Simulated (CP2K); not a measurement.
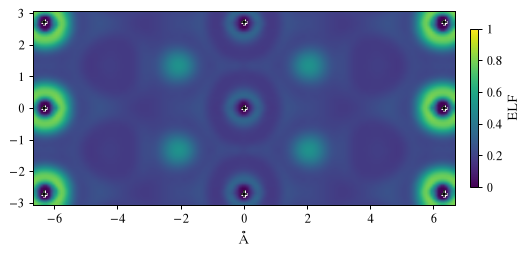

The ELF on a plane through atoms (crosses mark nuclei in the plane).

Theory: CP2K 2026.2, Kohn-Sham DFT of a periodic cell, PBEsol, GTH-PBE with UZH-TZVP basis.

Candidates:
A. CuPd, a = 2.71 Å, b = 2.71 Å, c = 12.66 Å, α = 90.00°, β = 90.00°, γ = 120.00°. Space group R-3m; a cell that goes back to a database of computed crystals (as listed there, or changed since), not necessarily the ambient phase; computed pressure about −2 GPa in this cell.
B. TiAl, a = 3.18 Å, b = 3.18 Å, c = 3.18 Å, α = 90.00°, β = 90.00°, γ = 90.00°. Space group Pm-3m; a cell that goes back to a database of computed crystals (as listed there, or changed since), not necessarily the ambient phase.
C. Hf, a = 5.31 Å, b = 3.20 Å, c = 3.13 Å, α = 90.15°, β = 124.46°, γ = 90.19°. Space group P-1; changed on purpose from its base cell (cell strained at random at fixed volume).

> Which system is this?

Candidate A: CuPd on the (11̄0) plane of the conventional cell, which holds Pd and Cu. Cu–Cu (2.71 Å): the ELF is about 0.20 at the midpoint (no localised pair shows between them). Pd–Pd (2.71 Å): the ELF is about 0.20 at the midpoint: no localised pair shows between them.

Time and hardware: 3 timed runs behind this (PBEsol single point) needed 49 s to 6.1 min of wall time each, on one thread of Arm Neoverse V2. Launch command of the longest: `OMP_NUM_THREADS=1 cp2k.psmp -i cupd_scf.inp -o cupd_scf.out`. The hosts were shared, so the times are rough.
